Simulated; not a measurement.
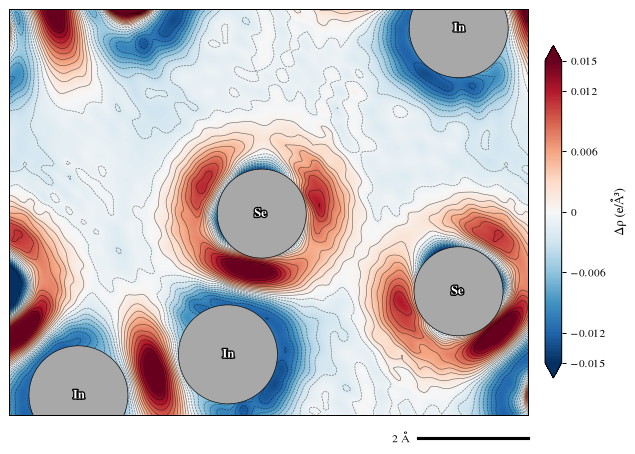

InSe. Difference of the valence pseudo-densities of two functionals at the same geometry, on the (101̄) plane of the calculation cell: one of HF and r2SCAN50 less the other.

Both computed with an electronic-structure code (plane waves, PAW), on the same k-point mesh. Grey discs cover the atomic cores.

### Which was subtracted from which, and what does the map show?

It is HF less r2SCAN50. Against r2SCAN50, HF gives less density around In (−0.009 e/Å³ on average at 1.1 Å from the nucleus), more density around Se (+0.005 e/Å³ on average at 1.0 Å from the nucleus) and a change of +0.009 e/Å³ at the midpoint of In–Se and +0.017 e/Å³ at the midpoint of In–In.

Run times: of two timed runs behind this, the shorter took 29 min of wall time and the longer 38 min, on 2 threads of Intel Xeon at 2.5 GHz (Skylake/Cascade Lake). Shared hosts; development build.
